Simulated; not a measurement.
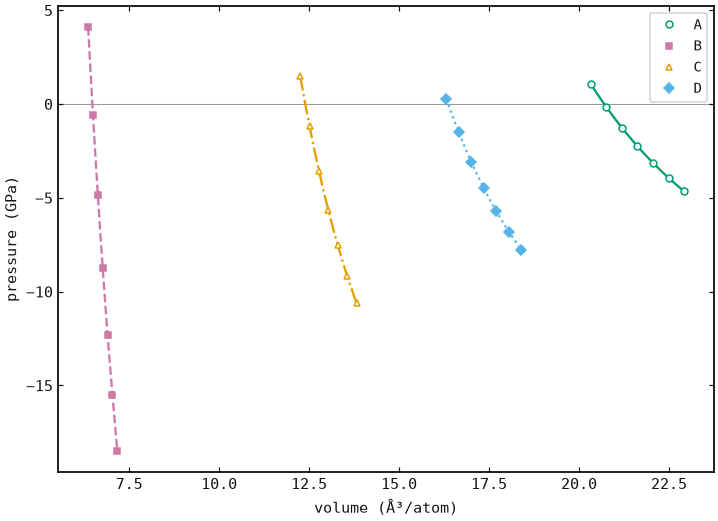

The figure shows the pressure against volume, with one curve for each compound, for Be₂C, CdF₂, Mg₂Ge and PbF₂ (all in space group Fm-3m (No. 225)). The labels are replaced by letters.

Method: all-electron LAPW DFT, no spin polarisation; energies at scaled volumes of the given cell, shape and fractions fixed, counted from the fit's minimum, third-order Birch-Murnaghan fit. Level: LDA.

- occupations: Fermi–Dirac
- smearing width: 0.05 eV
- potentials: all electron LAPW, scalar relativistic

Question: Which letter stands for which compound?

Answer: A: Mg2Ge; B: Be2C; C: CdF2; D: PbF2.

Note: the fit and the printed pressures may not fully agree, or the minimum may lie near the end of the range (PbF2); spin-orbit coupling left out, heavy elements (PbF2).

Run times: 4 timed runs behind this (LDA equation of state; inputs of 3 atoms) took 8.9 to 31 s of wall time each, on 2 threads of various AMD EPYC and Intel Xeon processors. The hosts were shared, and the program was a development build.
